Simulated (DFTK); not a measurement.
# MgO (Fm-3m) in DFTK: reference runs

Reference runs on MgO: the cell as given.

Program: DFTK 0.8.2. These are calculated values, not measurements. Logs are shortened: lines on timing, memory, paths and dates and some standing lists are left out, and cuts for length are marked.

**Measured values to compare with.**

From “Electronic structure of alkaline earth and post-transition metal oxides”, 2009, arxiv:0908.1581, for a bulk crystal of MgO: band gap 7.83 eV.

The results are compared with them further down.

**1. Starting point**

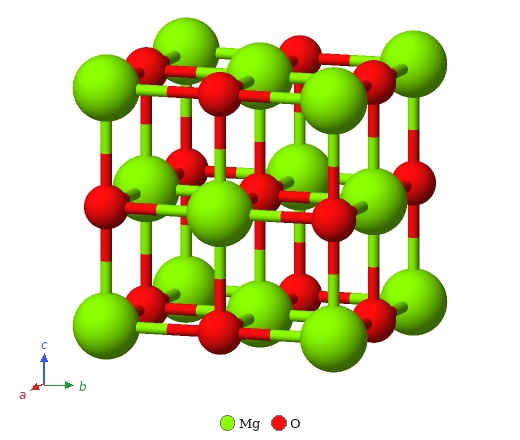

The structure, seen slightly off an axis (magnesium green, oxygen red).

The cell is a database's computed one.

**2. Single point, PBE**

File run.jl:

```julia
using DFTK
using PseudoPotentialData
using Unitful, UnitfulAtomic
using LinearAlgebra, Printf
include("save.jl")
disable_threading()

# lattice vectors are the columns
lattice = austrip(1u"Å") * [           0.0   2.0970013927   2.0970013927;
             2.0970013927            0.0   2.0970013927;
             2.0970013927   2.0970013927            0.0]
symbols   = [:Mg, :O]
positions = [[0.0, 0.0, 0.0],
             [0.5, 0.5, 0.5]]
pseudopotentials = PseudoFamily("dojo.nc.sr.pbe.v0_4_1.standard.upf")
elements = Dict(s => ElementPsp(s, pseudopotentials) for s in unique(symbols))
atoms    = [elements[s] for s in symbols]

build_model(lattice, positions; symmetries=true) =
    model_DFT(lattice, atoms, positions;
              functionals=PBE(),
              temperature=austrip(0.05u"eV"),
              smearing=Smearing.FermiDirac(),
              symmetries)
Ecut  = 42.0  # hartree
kgrid = [11, 11, 11]
tol   = 1e-6
to_GPa = ustrip(uconvert(u"GPa", 1u"hartree/bohr^3"))

model = build_model(lattice, positions)
basis = PlaneWaveBasis(model; Ecut, kgrid)
display(basis)
scfres = self_consistent_field(basis;
                               tol,
                               nbandsalg=AdaptiveBands(model; n_bands_converge=13))
display(scfres.energies)
@printf "Fermi level: %.6f eV\n" ustrip(auconvert(u"eV", something(scfres.εF, NaN)))
forces = compute_forces_cart(scfres)
println("Forces (eV/Å)")
for (s, f) in zip(symbols, forces)
    @printf "%-3s %12.6f %12.6f %12.6f\n" s ustrip.(auconvert.(u"eV/Å", f))...
end
stress = compute_stresses_cart(scfres)
println("Stress (GPa)")
display(round.(stress * to_GPa; digits=4))
println("Levels at the first k-point (eV): ", round.(ustrip.(auconvert.(u"eV", scfres.eigenvalues[1][1:scfres.n_bands_converge])); digits=4))
save_scf!(scfres; forces, stress)
```

Potentials or basis: dojo.nc.sr.pbe.v0_4_1.standard.upf (PBE).

On the command line:

```console
$ julia --threads=1 run.jl  # save.jl only writes the numbers to a file and isn't shown; printed stress counts tension as positive; times include loading and compiling
```

What it wrote:

```text
PlaneWaveBasis discretization:

    Ecut                 : 42.0 Ha
    fft_size             : (36, 36, 36), 46656 total points
    kgrid                : MonkhorstPack([11, 11, 11])
    num.   red. kpoints  : 1331
    num. irred. kpoints  : 56

    Discretized Model(gga_x_pbe+gga_c_pbe, 3D):
        lattice (in Bohr)    : [0         , 3.96276   , 3.96276   ]
                               [3.96276   , 0         , 3.96276   ]
                               [3.96276   , 3.96276   , 0         ]
        unit cell volume     : 124.46 Bohr³

        atoms                : MgO
        pseudopot. family    : PseudoFamily("dojo.nc.sr.pbe.v0_4_1.standard.upf")

        num. electrons       : 16
        spin polarization    : none
        temperature          : 0.0018375 Ha
        smearing             : DFTK.Smearing.FermiDirac()

        terms                : Kinetic()
                               AtomicLocal()
                               AtomicNonlocal()
                               Ewald(nothing)
                               PspCorrection()
                               Hartree()
                               Xc(gga_x_pbe, gga_c_pbe)
                               Entropy()
n     Energy            log10(ΔE)   log10(Δρ)   Diag   Δtime
---   ---------------   ---------   ---------   ----   ------
  1   -75.96155767059                   -0.57    4.5    5.24s
  2   -76.00238588623       -1.39       -0.64    2.1    3.56s
  3   -76.04857325710       -1.34       -1.22    3.0    3.76s
  4   -76.05007086315       -2.82       -1.56    2.1    2.55s
  5   -76.05073038223       -3.18       -2.34    1.1    2.53s
  6   -76.05074846883       -4.74       -2.70    1.8    2.85s
  7   -76.05075052960       -5.69       -3.27    1.2    2.65s
  8   -76.05075066438       -6.87       -3.80    2.0    2.92s
  9   -76.05075067108       -8.17       -4.42    1.8    2.83s
 10   -76.05075067112      -10.39       -4.42    2.3    2.89s
 11   -76.05075067141       -9.53       -5.33    1.1    2.53s
 12   -76.05075067142      -11.11       -5.74    2.6    3.22s
 13   -76.05075067142      -12.73       -6.22    1.4    2.61s
Energy breakdown (in Ha):
    Kinetic             45.3497814
    AtomicLocal         -63.4798883
    AtomicNonlocal      -20.7168773
    Ewald               -47.5873828
    PspCorrection       1.9829203
    Hartree             20.6554877
    Xc                  -12.2547916
    Entropy             0.0000000

    total               -76.050750671418
Fermi level: 7.288405 eV
Forces (eV/Å)
Mg      0.000000     0.000000     0.000000
O       0.000000     0.000000     0.000000
Stress (GPa)
3×3 StaticArraysCore.SMatrix{3, 3, Float64, 9} with indices SOneTo(3)×SOneTo(3):
 -6.7402   0.0      0.0
 -0.0     -6.7402   0.0
  0.0      0.0     -6.7402
Levels at the first k-point (eV): [-67.47, -34.2238, -34.2238, -34.2238, -12.4118, 4.8409, 4.8409, 4.8409, 9.7359, 20.8763, 20.8763, 20.8763, 24.6788]
```

It took 82 s on 1 thread of Intel Xeon Platinum 8488C (Sapphire Rapids), shared host; peak memory 1.6 GiB.

What came out:

| Item | Value |
| --- | --- |
| Free energy | -2069.4464 eV |
| Pressure | 6.7 GPa |
| Band gap on the k mesh | 4.89 eV, direct |

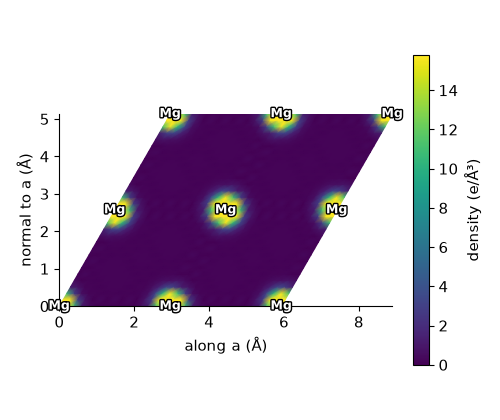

Electron density as the program wrote it (valence pseudo-density) in the ac plane at y = 0.000 (fractional), which holds Mg.

**3. Comparison with measurements**

Step 2. Against the measured gap of MgO, 7.83 eV (quoted in “Electronic structure of alkaline earth and post-transition metal oxides”, 2009, arxiv:0908.1581), the calculated 4.89 eV is off by -2.94 eV. The value is that of PBE, without temperature or zero-point motion. Semilocal functionals fall short of measured gaps as a rule. The cell is a database's relaxed one, not the measured one, which moves gaps too.
